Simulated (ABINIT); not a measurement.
**Optical-spectrum calculation, with input and output: InSe (part 1 of 2)**

- system: InSe (4 atoms in the cell)
- method: Kohn-Sham DFT of a periodic cell, PBEsol, PseudoDojo NC SR PBEsol v0.4.1 standard, no spin polarisation (ABINIT 10.8.3)

The structure derives from an entry of the Crystallography Open Database.

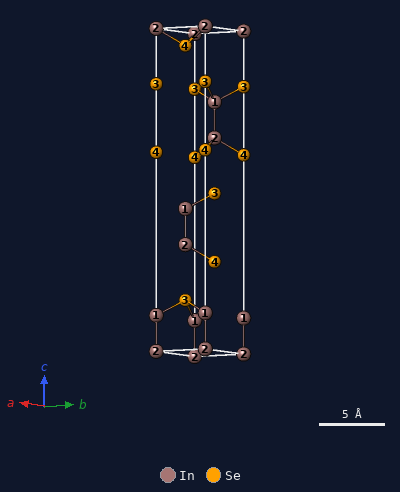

The input geometry (ball-and-stick view of the cell 3 times as large as that of the calculation, set on its symmetry axes, seen at an oblique angle; atoms are numbered from 1 in the order of the input). An atom can appear more than once, as a periodic image.

### Summary

| quantity | value |
| --- | --- |
| outcome | converged |
| space group (tolerance 0.01 Å) | R3m (160) |
| electrons treated | 58 |
| free energy | −10201.1021 eV |
| Fermi energy | 3.763 eV |
| pressure | 0.04 GPa |
| largest force (length of the vector) | 0.306 eV/Å |
| hardware | 4 threads of Arm Neoverse V2, 24 GiB of memory available, shared host |

### Notes

Further notes kept with the run: Slow version without MPI-IO support. Processors send data to master. Points of doubt noted for this run: second order with scissor.

### The input
```
# Datasets
ndtset 3

# Pseudopotentials
pp_dirpath "./"
pseudos "In.upf, Se.upf"

# Structure
acell 16.5355823142 16.5355823142 16.5355823142
rprim
     0.2285648112     0.1319619553     0.9645435031
    -0.2285648112     0.1319619553     0.9645435031
     0.0000000000    -0.2639239105     0.9645435031
ntypat 2
znucl 49 34
natom 4
typat 1 1 2 2
xred
   0.8886000000   0.8886000000   0.8886000000
            0.0            0.0            0.0
   0.1719000000   0.1719000000   0.1719000000
   0.3835000000   0.3835000000   0.3835000000

# Plane-wave basis
ecut 39.0

# k points
ngkpt 8 8 8
nshiftk 1
shiftk 0.0 0.0 0.0
istwfk *1

# Exchange and correlation
ixc -116133

# Bands and occupations
occopt 1

# SCF cycle
nstep 80
diemac 6.0

# Output
iomode 3
prteig 0
prtebands 0

# Dataset 1: ground state
nband1 29
tolvrs1 1.0e-12
prtden1 1
prtwf1 0
kptopt1 1

# Dataset 2: empty bands at fixed density
iscf2 -2
getden2 1
nband2 41
nbdbuf2 4
tolwfr2 1.0e-12
nstep2 120
prtden2 0
kptopt2 1

# Dataset 3: wave functions and velocity matrix elements in the full zone
optdriver3 8
wfk_task3 "wfk_optics_fullbz"
getwfk3 2
nband3 37
kptopt3 1
prtevk3 1
inclvkb3 2
```

### File optic.abi
```
&FILES
 ddkfile_1 = 'runo_DS3_1_EVK.nc',
 ddkfile_2 = 'runo_DS3_2_EVK.nc',
 ddkfile_3 = 'runo_DS3_3_EVK.nc',
 wfkfile = 'runo_DS3_WFK.nc'
/
&PARAMETERS
 broadening = 0.005512,
 domega = 0.002,
 maxomega = 0.8,
 scissor = 0.018375,
 tolerance = 0.002
/
&COMPUTATIONS
 num_lin_comp = 2,
 lin_comp = 11,33,
 num_nonlin_comp = 2,
 nonlin_comp = 333,311
/
```

Command:
```bash
mpirun --bind-to none -np 4 abinit run.abi > log 2>&1
optic optic.abi > optic.log 2>&1
```

### What the program printed
```
.Version 10.8.3 of ABINIT
 DATASET    1 : space group R3 m (#160); Bravais hR (rhombohedral)
================================================================================
 Values of the parameters that define the memory need for DATASET  1.
     intxc =       0    ionmov =       0      iscf =       7    lmnmax =       6
     lnmax =       6     mgfft =      96  mpssoang =       3    mqgrid =    3001
     natom =       4  nloc_mem =       1    nspden =       1   nspinor =       1
    nsppol =       1      nsym =       6    n1xccc =    2501    ntypat =       2
    occopt =       1   xclevel =       2
       mpw =        9231          nfft =      884736          nkpt =          65
================================================================================
================================================================================

 DATASET    2 : space group R3 m (#160); Bravais hR (rhombohedral)
================================================================================
 Values of the parameters that define the memory need for DATASET  2.
     intxc =       0    ionmov =       0      iscf =      -2    lmnmax =       6
     lnmax =       6     mgfft =      96  mpssoang =       3    mqgrid =    3001
     natom =       4  nloc_mem =       1    nspden =       1   nspinor =       1
    nsppol =       1      nsym =       6    n1xccc =    2501    ntypat =       2
    occopt =       1   xclevel =       2
       mpw =        9231          nfft =      884736          nkpt =          65
================================================================================
================================================================================

 DATASET    3 : space group R3 m (#160); Bravais hR (rhombohedral)
================================================================================
 Values of the parameters that define the memory need for DATASET  3.
     intxc =       0    ionmov =       0      iscf =       7    lmnmax =       6
     lnmax =       6     mgfft =      96  mpssoang =       3    mqgrid =    3001
     natom =       4  nloc_mem =       1    nspden =       1   nspinor =       1
    nsppol =       1      nsym =       6    n1xccc =    2501    ntypat =       2
    occopt =       1   xclevel =       2
       mpw =        9231          nfft =      884736          nkpt =          65
================================================================================
================================================================================

--------------------------------------------------------------------------------
------------- Echo of variables that govern the present computation ------------
--------------------------------------------------------------------------------
 -outvars: echo values of preprocessed input variables --------
            acell      1.6535582314E+01  1.6535582314E+01  1.6535582314E+01 Bohr
              amu      1.14820000E+02  7.89600000E+01
           diemac      6.00000000E+00
             ecut      3.90000000E+01 Hartree
           getden1          0
           getden2          1
           getden3          0
           getwfk1          0
           getwfk2          0
           getwfk3          2
             iscf1          7
             iscf2         -2
             iscf3          7
                       outvar_i_n : Printing only first  50 k-points.
              ixc     -116133
           jdtset        1    2    3
                       outvar_i_n : Printing only first  50 k-points.
         kptrlatt        8    0    0      0    8    0      0    0    8
          kptrlen      6.04712360E+01
            natom           4
            nband1         29
            nband2         41
            nband3         37
           nbdbuf1          0
           nbdbuf2          4
           nbdbuf3          0
           ndtset           3
            ngfft          96      96      96
             nkpt          65
            nstep1         80
            nstep2        120
            nstep3         80
             nsym           6
           ntypat           2
        optdriver1          0
        optdriver2          0
        optdriver3          8
           prtden1          1
           prtden2          0
           prtden3          1
        prtebands           0
           prteig           0
           prtevk1          0
           prtevk2          0
           prtevk3          1
            prtwf1          0
            prtwf2          1
            prtwf3          1
            rprim      2.2856481120E-01  1.3196195530E-01  9.6454350310E-01
                      -2.2856481120E-01  1.3196195530E-01  9.6454350310E-01
                       0.0000000000E+00 -2.6392391050E-01  9.6454350310E-01
          spgroup         160
           tolvrs1     1.00000000E-12
           tolvrs2     0.00000000E+00
           tolvrs3     0.00000000E+00
           tolwfr1     0.00000000E+00
           tolwfr2     1.00000000E-12
           tolwfr3     0.00000000E+00
            typat      1  1  2  2
         wfk_task1          0
         wfk_task2          0
         wfk_task3          7
                       outvars : Printing only first  50 k-points.
           xangst     -2.2728615750E-17  7.7754718341E-10  2.2499351984E+01
                       0.0000000000E+00  0.0000000000E+00  0.0000000000E+00
                       2.6997760039E-17  1.5041677894E-10  4.3525079969E+00
                      -1.5492483378E-16  3.3557200399E-10  9.7102199930E+00
            xcart     -4.2950858988E-17  1.4693512266E-09  4.2517613260E+01
                       0.0000000000E+00  0.0000000000E+00  0.0000000000E+00
                       5.1018372487E-17  2.8424651695E-10  8.2250480749E+00
                      -2.9276550595E-16  6.3413918307E-10  1.8349656409E+01
             xred      8.8860000000E-01  8.8860000000E-01  8.8860000000E-01
                       0.0000000000E+00  0.0000000000E+00  0.0000000000E+00
                       1.7190000000E-01  1.7190000000E-01  1.7190000000E-01
                       3.8350000000E-01  3.8350000000E-01  3.8350000000E-01
            znucl       49.00000   34.00000

================================================================================

 chkinp: Checking input parameters for consistency, jdtset=   1.

 chkinp: Checking input parameters for consistency, jdtset=   2.

 chkinp: Checking input parameters for consistency, jdtset=   3.

================================================================================
== DATASET  1 ==================================================================

--- !DatasetInfo
iteration_state: {dtset: 1, }
dimensions: {natom: 4, nkpt: 65, mband: 29, nsppol: 1, nspinor: 1, nspden: 1, mpw: 9231, }
cutoff_energies: {ecut:  39.0, pawecutdg:  -1.0, }
electrons: {nelect:   5.80000000E+01, charge:   0.00000000E+00, occopt:   1.00000000E+00, tsmear:   1.00000000E-02, }
meta: {optdriver: 0, ionmov: 0, optcell: 0, iscf: 7, paral_kgb: 0, }
...

 Real(R)+Recip(G) space primitive vectors, cartesian coordinates (Bohr,Bohr^-1):
 R(1)=  3.7794522  2.1820678 15.9492885  G(1)=  0.1322943  0.0763802  0.0208996
 R(2)= -3.7794522  2.1820678 15.9492885  G(2)= -0.1322943  0.0763802  0.0208996
 R(3)=  0.0000000 -4.3641355 15.9492885  G(3)=  0.0000000 -0.1527603  0.0208996
 Unit cell volume ucvol=  7.8920470E+02 bohr^3
 Angles (23,13,12)=  2.64251818E+01  2.64251818E+01  2.64251818E+01 degrees

 getcut: wavevector=  0.0000  0.0000  0.0000  ngfft=  96  96  96
         ecut(hartree)=     39.000   => boxcut(ratio)=   2.06516

--- Pseudopotential description ------------------------------------------------
- pspini: atom type   1  psp file is ./In.upf
  49.00000  13.00000  180301                  znucl, zion, pspdat
12 -116133 2 -1 1940                          pspcod,pspxc,lmax,lloc,mmax
     nproj     2     2     2

- pspini: atom type   2  psp file is ./Se.upf
  34.00000  16.00000  180301                  znucl, zion, pspdat
12 -116133 2 -1 1198                          pspcod,pspxc,lmax,lloc,mmax
     nproj     2     2     2

   6.30558179E+03                                ecore*ucvol(ha*bohr**3)
--------------------------------------------------------------------------------

================================================================================

--- !BeginCycle
iteration_state: {dtset: 1, }
solver: {iscf: 7, nstep: 80, nline: 4, wfoptalg: 0, }
tolerances: {tolvrs: 1.00E-12, }
...

     iter   Etot(hartree)      deltaE(h)  residm     vres2
 ETOT  1  -359.95193427500    -3.600E+02 2.046E+00 1.054E+05
 ETOT  2  -371.14325992257    -1.119E+01 1.786E-01 2.776E+05
 ETOT  3  -374.34670153532    -3.203E+00 1.265E-01 1.819E+04
 ETOT  4  -374.60267474173    -2.560E-01 8.713E-02 1.359E+04
 ETOT  5  -374.74046936618    -1.378E-01 5.636E-03 6.754E+03
 ETOT  6  -374.81590897921    -7.544E-02 1.221E-03 3.562E+03
 ETOT  7  -374.85593689951    -4.003E-02 8.131E-04 1.446E+03
 ETOT  8  -374.87942122836    -2.348E-02 2.846E-04 2.278E+02
 ETOT  9  -374.88350140276    -4.080E-03 4.186E-04 5.878E+00
 ETOT 10  -374.88358525649    -8.385E-05 2.084E-04 1.630E-01
 ETOT 11  -374.88358732873    -2.072E-06 1.858E-04 2.322E-02
 ETOT 12  -374.88358834080    -1.012E-06 7.919E-05 4.413E-03
 ETOT 13  -374.88358872929    -3.885E-07 7.873E-05 4.691E-04
 ETOT 14  -374.88358896038    -2.311E-07 3.065E-05 2.558E-05
 ETOT 15  -374.88358910273    -1.423E-07 3.233E-05 2.872E-05
 ETOT 16  -374.88358919219    -8.946E-08 1.189E-05 6.632E-05
 ETOT 17  -374.88358924827    -5.608E-08 1.310E-05 9.452E-05
 ETOT 18  -374.88358928402    -3.576E-08 4.660E-06 7.788E-05
 ETOT 19  -374.88358930637    -2.235E-08 5.270E-06 9.320E-05
 ETOT 20  -374.88358932086    -1.449E-08 1.835E-06 3.793E-05
 ETOT 21  -374.88358932993    -9.072E-09 2.095E-06 1.092E-05
 ETOT 22  -374.88358933563    -5.704E-09 7.273E-07 3.591E-06
 ETOT 23  -374.88358933916    -3.523E-09 8.301E-07 7.211E-08
 ETOT 24  -374.88358934141    -2.253E-09 2.904E-07 7.625E-08
 ETOT 25  -374.88358934284    -1.433E-09 3.332E-07 3.491E-07
 ETOT 26  -374.88358934367    -8.283E-10 1.164E-07 4.386E-07
 ETOT 27  -374.88358934421    -5.389E-10 1.341E-07 1.563E-06
 ETOT 28  -374.88358934463    -4.169E-10 4.654E-08 9.469E-07
 ETOT 29  -374.88358934490    -2.717E-10 5.332E-08 7.436E-07
 ETOT 30  -374.88358934500    -9.521E-11 1.845E-08 1.623E-07
 ETOT 31  -374.88358934510    -1.012E-10 2.132E-08 2.442E-07
 ETOT 32  -374.88358934515    -5.707E-11 7.408E-09 4.250E-07
 ETOT 33  -374.88358934517    -1.756E-11 8.548E-09 6.326E-07
 ETOT 34  -374.88358934525    -8.032E-11 2.989E-09 9.532E-07
 ETOT 35  -374.88358934518     6.963E-11 3.573E-09 2.450E-06
 ETOT 36  -374.88358934516     2.177E-11 1.240E-09 4.039E-06
 ETOT 37  -374.88358934517    -8.811E-12 1.542E-09 7.016E-06
 ETOT 38  -374.88358934522    -5.213E-11 3.994E-10 1.799E-07
 ETOT 39  -374.88358934528    -5.502E-11 5.470E-10 2.276E-08
 ETOT 40  -374.88358934522     5.946E-11 1.375E-10 2.798E-08
 ETOT 41  -374.88358934525    -3.848E-11 2.063E-10 2.724E-09
 ETOT 42  -374.88358934522     3.462E-11 5.044E-11 2.881E-09
 ETOT 43  -374.88358934522     1.876E-12 7.495E-11 8.154E-11
 ETOT 44  -374.88358934524    -1.978E-11 1.844E-11 9.801E-11
 ETOT 45  -374.88358934524     1.705E-12 2.666E-11 3.223E-11
 ETOT 46  -374.88358934525    -1.654E-11 6.633E-12 2.557E-12
 ETOT 47  -374.88358934524     1.194E-11 9.593E-12 6.375E-12
 ETOT 48  -374.88358934525    -8.356E-12 2.395E-12 6.817E-13
```
